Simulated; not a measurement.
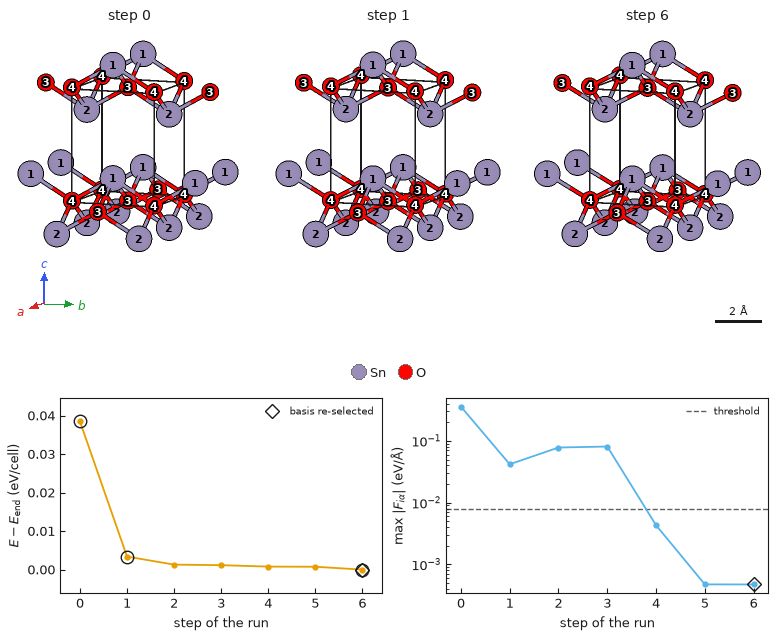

Frames of a relaxation of a crystal of SnO (set up in Pmmn), marked on the history of the run. The picture is a ball-and-stick view of the cell of the calculation, seen slightly off an axis.

Case: uniaxial strain along a of -6.0 %; b, c and atoms relaxed.

Theory: DFT r2SCAN, scalar-relativistic, plane waves, PAW. Set-up: plane-wave cutoff 500 eV; k-point mesh 10 × 10 × 8; occupations gaussian; smearing width 0.01 eV; no spin polarisation; cell relaxed at fixed a, angles; force threshold 0.008 eV/Å; at most 40 steps.

> Describe the path.

After 5 accepted moves (6 points after the start) the energy has fallen by 38.5 meV per cell of the calculation. The largest force component goes from 0.36 to 0.00047 eV/Å. Pressure: 4.36 GPa at the start and 0.46 GPa at the end. At 1 point the geometry stayed and the basis and grid were re-selected for the new cell (energy shift of 0.7 meV per cell of the calculation at most each time). The largest moves relative to the cell, 0.034 Å, are those of O3 and O4. O4 goes along +c. Largest moves by element: O 0.034 Å, Sn 0.008 Å. Cell: a unchanged at 3.579 Å, b 3.865 → 4.003 Å (+3.6 %), c 5.010 → 5.018 Å (+0.2 %). Volume +3.7 %. Some distances before and after: Sn1–O4 2.218 → 2.260 Å, Sn1–O3 2.169 → 2.185 Å. Bond angles that change, for instance: O4–Sn1–O4 121.2° → 124.7°, Sn1–O4–Sn1 121.2° → 124.7°. The space group stays Pmmn (No. 59). Energy changes below include the shifts from bases selected anew. From step 0 to 1: O atoms move most (0.03 Å), volume +2.8 %, energy −35.1 meV per cell of the calculation. From step 1 to 6: volume +0.9 %, energy −3.4 meV per cell of the calculation.

```csv
step,"E − E(0), meV/atom","largest force component, eV/Å","pressure, GPa","volume, Å³/atom",note
0,0.00,0.3590,4.36,17.328,
1,-8.77,0.0419,1.29,17.820,
2,-9.29,0.0782,0.64,18.027,
3,-9.33,0.0811,0.19,18.015,
4,-9.42,0.0043,0.44,17.996,
5,-9.43,0.0005,0.46,17.975,
6,-9.62,0.0005,0.46,17.975,"same geometry, new basis"
```

Limits of the set-up: without a dispersion correction the spacing of layers or molecules that only dispersion holds together is unreliable.

Timing: the r2SCAN cell relaxation behind this (4 atoms in its input) took 5.5 min of wall time on one thread of Arm Neoverse V1, with a peak memory of 0.72 GiB. Launch command: `dft run input.yaml --threads 1 --pin off --max-ram 2560MiB --backend cpu --events-out ev --progress --plain --runs-dir out`. The host was shared with other jobs. The program was a development build.
